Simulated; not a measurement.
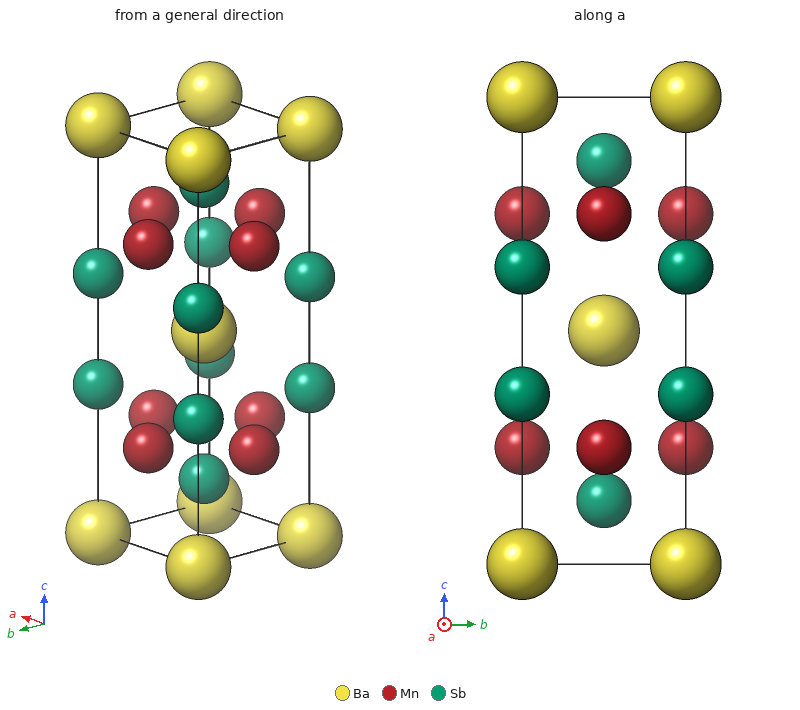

Spheres-only representation of a periodic structure, projected from a general direction and along the a axis. Thin lines show the conventional unit cell, with boundary atoms drawn in all their periodic places.

The cell is given by a = 4.53 Å, b = 4.53 Å, c = 12.94 Å, α = 90.00°, β = 90.00°, γ = 90.00°.

Q: Work out the formula from the picture.

A: BaMn2Sb2. The cell holds 2 Ba, 4 Mn, 4 Sb, counting shared atoms by their share.

Q: To which lattice type does it belong?

A: Body-centred tetragonal.

Q: Which of the 230 space groups is it?

A: I4/mmm (No. 139), with Ba on 2a, Mn on 4d and Sb on 4e.

Q: What is the name of this structure type?

A: ThCr₂Si₂ type.

Provenance: a structure listed in the Materials Project. Earlier steps of the study may have refined or changed the cell and positions. A calculation with the program used it as input.

The PBE single point behind this (5 atoms in its input) took 3.3 min (wall time) on one thread of Intel Xeon at 2.8 GHz (Skylake/Cascade Lake), with a peak memory of 1.4 GiB. The host was shared, so the time is rough. The program was a development build.
